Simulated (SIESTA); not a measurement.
**Energy of SrNbO3 along an even scaling of the cell**

System: SrNbO3 (Pm-3m, 5 atoms in the cell).
Method: Kohn-Sham DFT of a periodic cell, PBEsol, PseudoDojo 0.4 standard, converted to PSML, no spin polarisation (SIESTA 5.4.2).

The 7 runs differ only in the geometry, by an even scaling of the cell at fixed fractional positions. The structure derives from a Materials Project entry.

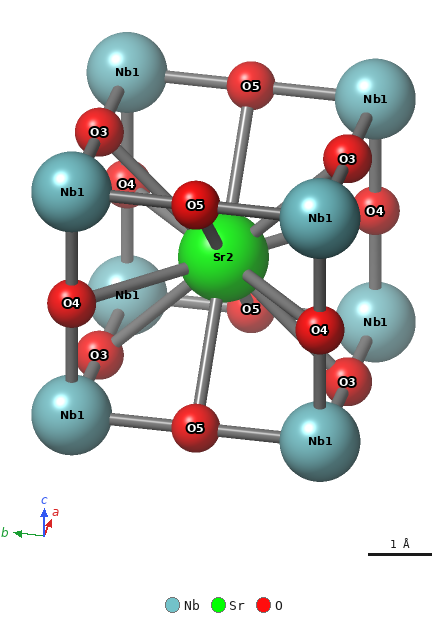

Figure 1. The structure of run 4 (ball-and-stick view of the cell of the calculation, seen at an oblique angle; atoms are numbered from 1 in the order of the input). An atom can appear more than once, as a periodic image.

**Input of run 4**
```
SystemName                      SrNbO3
SystemLabel                     SrNbO3
NumberOfSpecies                 3
NumberOfAtoms                   5
%block ChemicalSpeciesLabel
  1  41 Nb
  2  38 Sr
  3   8 O
%endblock ChemicalSpeciesLabel

LatticeConstant                 1.0 Ang
%block LatticeVectors
     4.0696897567     0.0000000000     0.0000000000
     0.0000000000     4.0696897567     0.0000000000
     0.0000000000     0.0000000000     4.0696897567
%endblock LatticeVectors
AtomicCoordinatesFormat         Fractional
%block AtomicCoordinatesAndAtomicSpecies
     0.0000000000     0.0000000000     0.0000000000  1  Nb
     0.5000000000     0.5000000000     0.5000000000  2  Sr
     0.5000000000     0.0000000000     0.0000000000  3  O
     0.0000000000     0.0000000000     0.5000000000  3  O
     0.0000000000     0.5000000000     0.0000000000  3  O
%endblock AtomicCoordinatesAndAtomicSpecies

%block kgrid.MonkhorstPack
    5   0   0  0.0
    0   5   0  0.0
    0   0   5  0.0
%endblock kgrid.MonkhorstPack
XC.Functional                   GGA
XC.Authors                      PBEsol
PAO.BasisSize                   DZP
PAO.EnergyShift                 0.003 Ry
Mesh.Cutoff                     800 Ry
OccupationFunction              FD
ElectronicTemperature           0.05 eV
MaxSCFIterations                120
SCF.MustConverge                false
SCF.Mixer.Method                Pulay
SCF.Mixer.Weight                0.25
SCF.Mixer.History               8
SCF.DM.Tolerance                5.0e-05
SCF.H.Tolerance                 1.0e-03 eV
WriteForces                     true
Charge.Mulliken                 end
%block PAO.Basis
  Nb 5
  n=4 0 2
    3.366 0.000
  n=5 0 2
    9.113 0.000
  n=4 1 2
    3.905 0.000
  n=5 1 1
    9.113
  n=4 2 2
    7.312 0.000
  Sr 5
  n=4 0 2
    3.897 0.000
  n=5 0 2
    9.500 0.000
  n=4 1 2
    4.631 0.000
  n=5 1 1
    9.500
  n=4 2 1
    7.000
%endblock PAO.Basis
```

Command:
```bash
siesta < SrNbO3.fdf > SrNbO3.out 2>&1
```

Lattice vectors (Å) and fractional positions of run 4:
```
   4.069690    0.000000    0.000000
   0.000000    4.069690    0.000000
   0.000000    0.000000    4.069690
Nb  0.000000  0.000000  0.000000
Sr  0.500000  0.500000  0.500000
O   0.500000  0.000000  0.000000
O   0.000000  0.000000  0.500000
O   0.000000  0.500000  0.000000
```

Run 2 differs from it as follows:
```diff
-     4.0696897567     0.0000000000     0.0000000000
-     0.0000000000     4.0696897567     0.0000000000
-     0.0000000000     0.0000000000     4.0696897567
+     4.0146872067     0.0000000000     0.0000000000
+     0.0000000000     4.0146872067     0.0000000000
+     0.0000000000     0.0000000000     4.0146872067
```

**Results, with one run withheld**

```tsv
run	volume per atom (Å³)	free energy per atom, from the lowest run given (meV)	pressure (GPa)
1	12.672	16.53	9.31
2	12.942	?	?
3	13.211	0.00	0.76
4	13.481	1.79	−2.79
5	13.750	9.32	−6.14
6	14.020	22.26	−9.13
7	14.290	39.87	−11.73
```

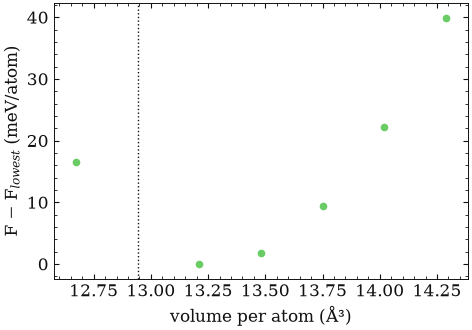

Figure 2. Free energy per atom of the runs given; the dotted line marks run 2.

What should run 2 give?

A cubic polynomial in V^(−2/3) (the Birch–Murnaghan form), fitted to the 6 runs given, misses them by at most 0.03 meV per atom. With x = V^(−2/3) − 0.17592 Å⁻², it reads F = 3.2526 − 2707.7 x + 5.3981e+05 x² + 67836 x³ (meV per atom). At run 2 it gives 4.67 meV per atom, and the run itself gives 4.67. The slope of the fit gives a pressure −dF/dV of 4.83 GPa there, and the run prints 4.86 GPa. The fit has its minimum at 13.268 Å³ per atom, where V d²F/dV² gives 185 GPa: the bulk modulus at this level, since symmetry fixes the shape and the positions.

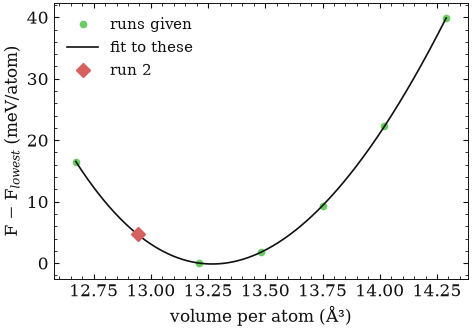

Figure 3. The fit and the withheld run.

**Some lines of the output (run 2)**
```
[...]
outcell: Cell volume (Ang**3)        :     64.7076
stepf: Fermi-Dirac step function
siesta: Etot    =     -3964.866150
siesta: FreeEng =     -3964.885530
        iscf     Eharris(eV)        E_KS(eV)     FreeEng(eV)     dDmax    Ef(eV) dHmax(eV)
siesta: E_KS(eV) =            -3976.7554
siesta: E_KS - E_eggbox =     -3976.7554
siesta: Etot    =     -3976.755354
siesta: FreeEng =     -3976.775180
siesta:         Fermi =      -4.877963
siesta: Cell volume =         64.707578 Ang**3
    Orbital volume contribution        =           4.718581 eV
```

Notes: Points of doubt noted for this run: mulliken charges of long orbitals. The cell holds an odd number of electrons but the run has no spin polarisation. With a small basis of atomic orbitals these values can differ much from converged plane-wave results.

Cost: 7 timed runs behind this (PBEsol single point; inputs of 5 atoms) took 2 to 2.6 min of wall time each (median 2.3 min), on one thread of Intel Xeon Platinum 8488C (Sapphire Rapids). The hosts were shared with other jobs.
